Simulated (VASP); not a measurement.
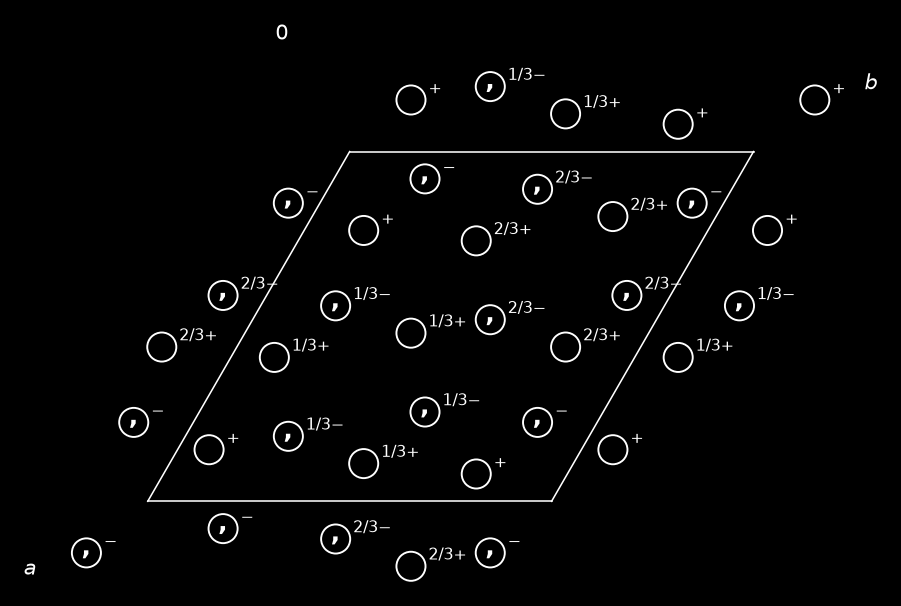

General positions of a space group, projected down c, computed from the operations of a computed or model structure of composition Ba2TaBiO6.

A circle is a general position, a comma marks the mirror image, + and − with a fraction give the height (along the projection axis: ½+ is ½ plus the coordinate, − is its negative), and a split circle stands for two positions above each other.

Q: Which space group is it?

A: R-3 (No. 148, hexagonal axes); rhombohedral (trigonal, hexagonal axes), point group -3, 18 general positions a cell.

Q: Write the general positions (in any order).

A: For each centring vector (0, 0, 0), (2/3, 1/3, 1/3), (1/3, 2/3, 2/3):
x, y, z; −x, −y, −z; −y, x−y, z; y, −x+y, −z; −x+y, −x, z; x−y, x, −z

Timing: the PBE single point behind this (10 atoms in its input) took 5 min on one MPI rank of AMD EPYC 9R45 (Zen 5). Command: `mpirun -np 1 vasp_std > vasp.out`. The host was shared with other jobs, which can slow a run.
